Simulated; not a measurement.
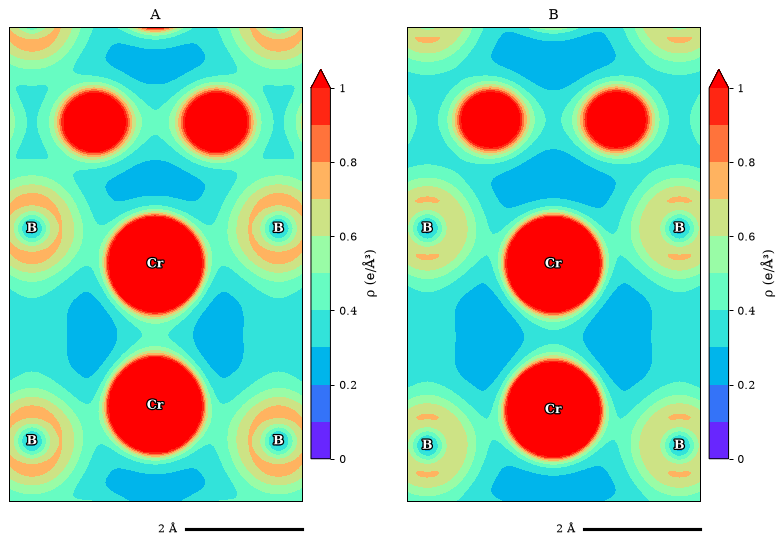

Cr$_{2}$B. The valence charge density (pseudo) of two cells that differ in size, on the (110) plane of each (indices in the axes of the calculation cell), at one length scale and on one colour scale: B has 10.3 Å³ an atom and A 9.7.

Theory: DFT PBE, scalar-relativistic, plane waves, PAW.

The density is the valence pseudo-density of a PAW calculation; it isn't the true density close to the nuclei.

The larger cell:

```
Cr B
1.0
    -2.64953    2.64953    2.20761
     2.64953   -2.64953    2.20761
     2.64953    2.64953   -2.20761
Cr B
4 2
Direct
  0.66785 0.16785 0.83570
  0.16785 0.33215 0.50000
  0.33215 0.83215 0.16430
  0.83215 0.66785 0.50000
  0.25000 0.25000 0.00000
  0.75000 0.75000 0.00000
```

The smaller cell: a = 4.255 Å, b = 4.255 Å, c = 4.255 Å, α = 104.92°, β = 104.92°, γ = 119.01°.

### What does the compression do to the bonding and the properties?

From the larger cell to the smaller, Cr–Cr goes from 2.52 to 2.44 Å, and the density at its midpoint from 0.38 to 0.42 e/Å³; Cr–B goes from 2.26 to 2.21 Å, and the density at its midpoint from 0.41 to 0.45 e/Å³; the pressure goes from −23 to −8 GPa.

Of two timed runs behind this (PBE fixed-volume relaxation; inputs of 6 atoms), the shorter needed 33 s of wall time and the longer 35 s, on 2 threads of Arm Neoverse V1. Launch command: `dft run input.yaml --threads 2 --pin off --max-ram 5120MiB --backend cpu --events-out ev --progress --plain --runs-dir out`. The hosts were shared, and the program was a development build.
